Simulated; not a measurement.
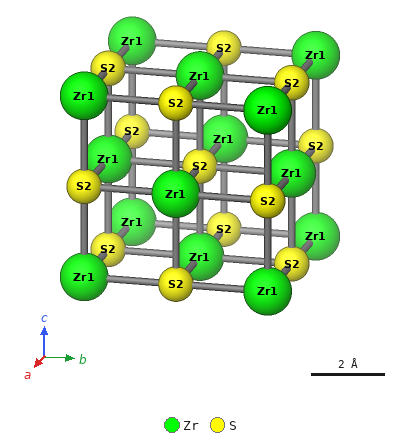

**Figure 1.** The structure (ball-and-stick view of the cell 4 times as large as that of the calculation, set on its symmetry axes, seen slightly off an axis; atoms are numbered from 1 in the order of the input). An atom can appear more than once, as a periodic image. Near neighbours in the periodic cell (some may lie outside the picture): Zr has 6 S at 2.62 Å; S has 6 Zr at 2.62 Å.

Single-point calculation of ZrS

- system: ZrS (Fm-3m, 2 atoms in the cell)
- method: DFT PBEsol, scalar-relativistic, plane waves, PAW, no spin polarisation

The structure derives from an entry of the Crystallography Open Database. It belongs to a series of runs on one base structure; here: smearing: methfessel_paxton 0.1 eV. Figures and captions count atoms from 1; the log counts them from 0 in places.

## The input
```yaml
crystal:
  lattice:
    - [0.0, 2.625, 2.625]
    - [2.625, 0.0, 2.625]
    - [2.625, 2.625, 0.0]
  atoms:
    - { symbol: Zr, position: [0.0, 0.0, 0.0] }
    - { symbol: S, position: [0.5, 0.5, 0.5] }
basis:
  ecutwfc: 420
kpoints:
  mp_grid: { grid: [14, 14, 14] }
hamiltonian:
  xc: pbesol
scf:
  occupations: { method: methfessel_paxton, width: 0.1 }
output:
  forces: true
  stress: true
  eigenvalues: true
  write_density: true
  write_potential: true
  elf: true
  volumetric_format: npy
```

Machine: 1 thread of Intel Xeon @ 2.50GHz (Skylake/Cascade Lake), 192 GiB of memory available, shared host.

Launched with:
```bash
dft run input.yaml --threads 1 --pin off --max-ram 2560MiB --backend cpu --events-out ev --progress --plain --runs-dir out
```

## What the program printed
```
Engine: dft, x86_64-unknown-linux-gnu
Pseudopotentials: kind: paw
Pseudopotential: Zr, paw, valence charge 12, recommended cutoff 420 eV (normal), Zr.paw
Pseudopotential: S, paw, valence charge 6, recommended cutoff 420 eV (normal), S.paw
Functional definition: PBEsol
  exchange = pbesol_x
  correlation = pbesol_c
Crystal: 2 atoms, lattice volume = 36.176 Å³
Basis set: ecut = 420 eV, 725 PW (Γ), exchange–correlation on 50×50×50 points (8 copies of the dense FFT grid, shifted against one another)
Bands: 13, of which v1, the nominal top of the filled ones, is band 9 counted from 1 (8 counted from 0)
Symmetry: 48 space group operations
Space group: Fm-3m (ITA 225), of the structure as read, at distance tolerance 3.3e-5 Å
k-points: 104 of 2744
Non-local potential: Zr, projectors of the file, l = 0: 3, l = 1: 2, l = 2: 2, l = 3: 2
Non-local potential: S, projectors of the file, l = 0: 2, l = 1: 2, l = 2: 2
PAW form: soft (Blöchl's): semilocal exchange-correlation on the pseudo side does not see the compensation charge
PAW frozen core: Zr, regenerated for the run's functional, and the local potential with it (the file was generated under x = pbe(κ = 0.804, μ = 0.2195149727645171), c = pbe(β = 0.06672455060314922))
PAW frozen core: S, regenerated for the run's functional, and the local potential with it (the file was generated under x = pbe(κ = 0.804, μ = 0.2195149727645171), c = pbe(β = 0.06672455060314922))
PAW one-centre angular grid: Zr, 590 points (default); XC on 64 Gauss nodes
PAW one-centre angular grid: S, 110 points (default); XC on 64 Gauss nodes
Initial density: superposition of atomic densities (neutral atoms: chi_scale 0, normalization atom), corrected by the library's trained network
Initial wavefunctions: pseudopotential atomic-orbital guess
Functional: x = pbesol(κ = 0.804, μ = 0.12345679012345678), c = pbesol(β = 0.046)
SCF iter   1: F=—  HF=-5016.569480 eV  |F-HF|=—  |Δ(HF+E_count)|=         —  Δρ=3.85e-3  dr2=6.47e-3  ethr=1.77e-3  ⟨swp⟩=5.3  Hψ=16953  notcnv=0
automatic band count: the SCF goes on with 17 bands, as 13 were too few: the levels above may hold too much charge
preconditioner: auto → Kerker (q_TF=auto, 2.429 Å⁻¹)  [metal: Δε(μ)=0.003 eV  Ē_g=11.396 eV  σ=0.100 eV  W_gap=0.03  n_scr=14 (ndim 8)  ℏωp=19.5 eV  f_vac=0.000  D(μ)=1.68/eV (n_scr^D=14)]
SCF iter   2: F=—  HF=-5016.566477 eV  |F-HF|=—  |Δ(HF+E_count)|=   3.00e-3  S|Δr|=    0.00e0  Δρ=2.57e-3  dr2=2.84e-3  ethr=3.60e-5  ⟨swp⟩=1.4  Hψ=2706  notcnv=0
SCF iter   3: F=—  HF=-5016.565692 eV  |F-HF|=—  |Δ(HF+E_count)|=   7.86e-4  S|Δr|=    0.00e0  Δρ=6.40e-4  dr2=1.06e-4  ethr=1.58e-5  ⟨swp⟩=2.8  Hψ=2397  notcnv=0
SCF iter   4: F=—  HF=-5016.565662 eV  |F-HF|=—  |Δ(HF+E_count)|=   2.97e-5  S|Δr|=    0.00e0  Δρ=1.96e-4  dr2=8.90e-6  ethr=5.87e-7  ⟨swp⟩=2.7  Hψ=2356  notcnv=0
SCF iter   5: F=—  HF=-5016.565680 eV  |F-HF|=—  |Δ(HF+E_count)|=   1.77e-5  S|Δr|=    0.00e0  Δρ=3.39e-5  dr2=5.12e-7  ethr=4.94e-8  ⟨swp⟩=2.4  Hψ=2452  notcnv=0
SCF iter   6: F=-5016.565680 eV  HF=-5016.565680 eV  |F-HF|=8.52e-9  |Δ(HF+E_count)|=   3.92e-8  S|Δr|=    0.00e0  Δρ=6.62e-6  dr2=1.84e-8  ethr=5.56e-10  ⟨swp⟩=10.6  Hψ=9979  notcnv=0
SCF 1 converged in 6 iterations: F = -5016.565680 eV  dr2 = 1.84e-8
  greatest PAW one-centre occupation: 0.996 electrons in one spin orbital (limit 2), on the Zr atom at site 0 (counted from 0), in its partial waves of l = 0
SCF converged after 6 iterations
Stability not checked: this state was not tested for a lower state beside it, because cold or Methfessel-Paxton smearing, or corrected tetrahedra, fill the levels in a way that the test cannot read (fill_not_monotonic; see scf.lower_state_search)
Free energy (F): -5016.565680 eV
Harris-Foulkes:  -5016.565680 eV  (|F-HF|=8.52e-9)
Internal energy: -5016.564853 eV  (E = F + TS)
E sigma→0 (E₀):  -5016.565473 eV
Entropy (-TS):   -0.000827 eV (-0.413 meV/atom)
Fermi energy:    14.483913 eV
--- Per-component energies (eV) ---
  E_band       = -74.015843
  E_kinetic    = 443.633632
  E_local      = -699.913426  (includes V_loc(G=0)·N_el)
  E_nonlocal   = 109.508179
  E_hartree    = 219.846095
  E_xc         = -258.553213
  E_vxc        = -280.436957  (∫ρ·V_xc dr)
  E_paw        = -3484.334349  (= ΣΔE_a)
  E_vpaw       = -86.502648  (= ΣTr[D̂ρ^β])
  E_aug_tail   = 0.000025  (compensation charges beyond the density's cutoff)
  E_ewald      = -1346.979466
  E_core_change = 0.227670  (= ΣΔE_core)
  E_smearing   = -0.000827  (= −TS)
  E_closure    = -0.000000  (closes the sum)
  Σ components = -5016.565680   (vs F -5016.565680, Δ=0.00e0)
--- Forces (eV/Å), atoms counted from 1 ---
  atom   1  Zr    -0.00000000     0.00000000    -0.00000000
  atom   2  S      0.00000000    -0.00000000     0.00000000
  max |Σ_I F_I| component: 3.39e-30 eV/Å
--- Stress (GPa, compression-positive) ---
       -6.454203       0.000000       0.000000
        0.000000      -6.454203      -0.000000
       -0.000000       0.000000      -6.454203
  P = ⅓ Tr σ = -6.4542 GPa (-64.542 kbar)
--- Band table (eV; the first three rows and the last of 104) ---
  k-point 0: bands = ["-35.4152", "-13.4060", "-13.4060", "-13.4060", "-1.3371", "10.9761", "10.9761", "10.9761", "13.1118", "13.1118", "13.1118", "13.7828", "13.7828", "16.2702", "21.6023", "26.6222", "26.6222"]
  k-point 1: bands = ["-35.4139", "-13.4241", "-13.4076", "-13.4076", "-1.2718", "10.5703", "10.7108", "10.7108", "13.2308", "13.2308", "13.2688", "14.1291", "14.1291", "16.5747", "21.8204", "26.1809", "26.3741"]
  k-point 2: bands = ["-35.4103", "-13.4743", "-13.4119", "-13.4119", "-1.0844", "9.7063", "10.1713", "10.1713", "13.5184", "13.5184", "13.5291", "14.9724", "14.9724", "17.3449", "22.3380", "25.3328", "25.6265"]
  k-point 103: bands = ["-35.3807", "-13.6155", "-13.5789", "-13.5303", "-0.1932", "8.4370", "8.4597", "8.7124", "13.8835", "15.0956", "16.1629", "16.8509", "16.8611", "21.2709", "22.3021", "22.9460", "23.6115"]
```

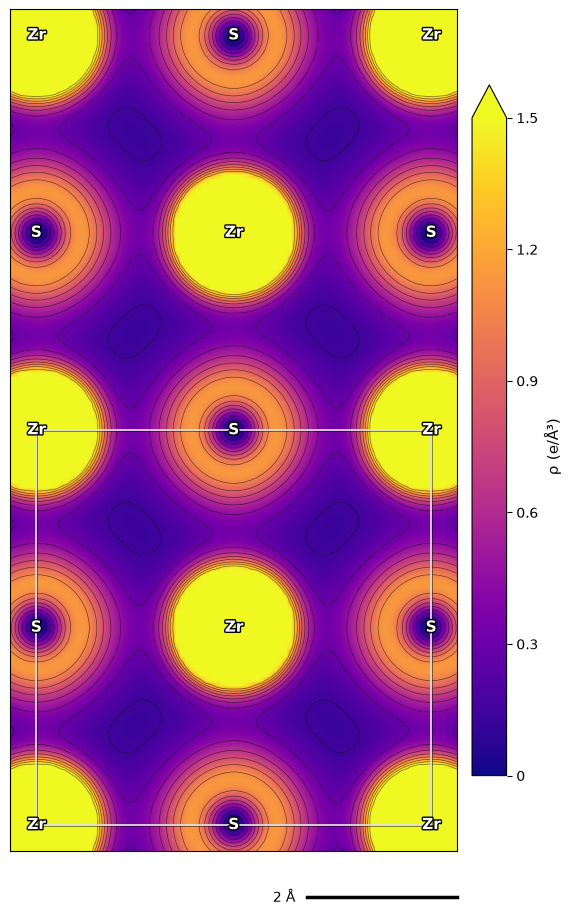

**Figure 2.** Valence electron density on the (100) plane of the conventional cell. Zr–S (2.62 Å): ρ is about 0.34 e/Å³ halfway. Away from the nuclei the density in this plane falls to 0.13 e/Å³ at its lowest. The fields are those of the smooth PAW valence density.

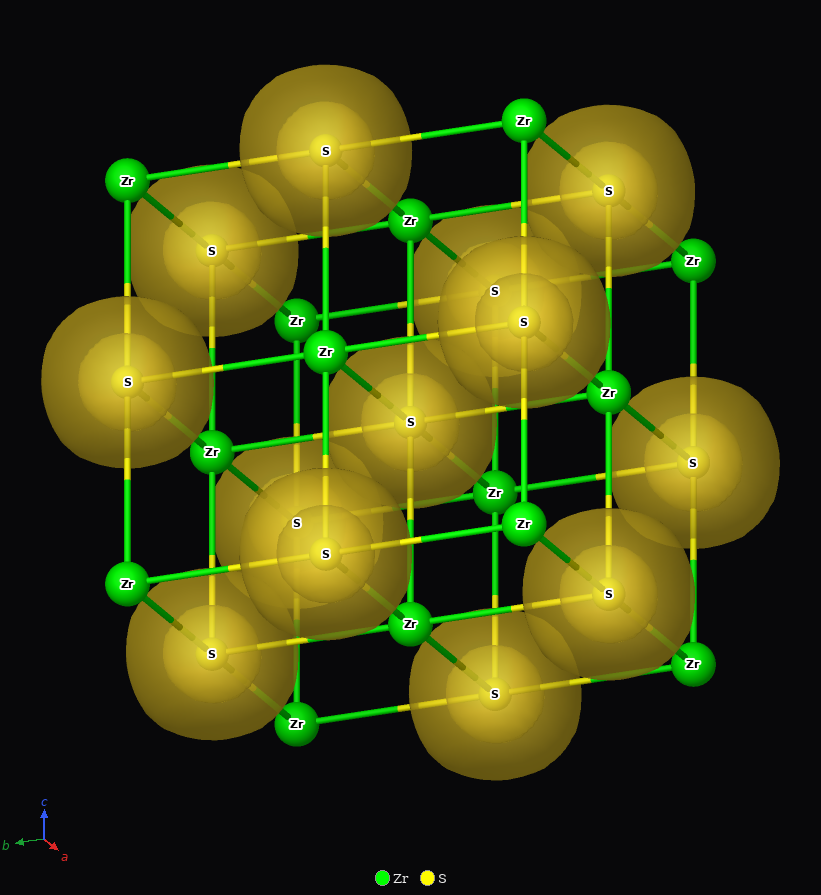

**Figure 3.** Isosurface of the ELF at 0.75 (yellow), seen at an oblique angle. Only the valence region is drawn (cores and ρ < 0.01 e/Å³ removed). Sticks mark near contacts. The outline is the cell set on symmetry axes. Along the contacts the grid gives the following. Zr–S (2.62 Å): the ELF is about 0.25 at the midpoint; a polar contact without a shared pair, in a metal.

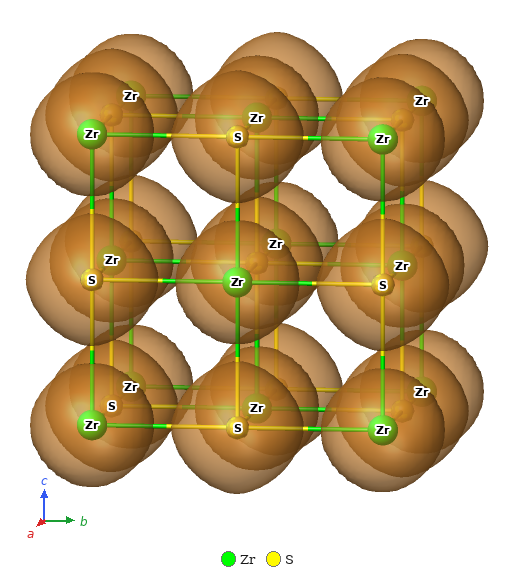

**Figure 4.** Isosurface of the valence electron density at 0.4 e/Å³ (orange), seen at an oblique angle. Sticks mark near contacts. The outline is the cell set on symmetry axes. At this value the density breaks into separate islands; it holds about 70 % of the electrons treated as valence (semicore included). It is pinched off along the Zr–S (2.62 Å) contacts. On the grid the lowest density along these lines, outside the cores, is 0.33 e/Å³ (Zr–S, 2.62 Å).

## Results in brief

```json
{"quantity": "outcome", "value": "converged"}
{"quantity": "space group (tolerance 0.01 Å)", "value": "Fm-3m (225)"}
{"quantity": "electrons treated", "value": "18"}
{"quantity": "free energy", "value": "−5016.5657 eV"}
{"quantity": "Fermi energy", "value": "14.484 eV"}
{"quantity": "gap on the k-point mesh", "value": "none (metallic)"}
{"quantity": "pressure", "value": "−6.45 GPa"}
{"quantity": "largest force (length of the vector)", "value": "under 0.001 eV/Å"}
{"quantity": "wall time", "value": "6.8 s"}
{"quantity": "peak memory", "value": "0.41 GiB"}
```

## Remarks

The cell is under a tension of 6.5 GPa at this level, so it is not at its volume of zero pressure.
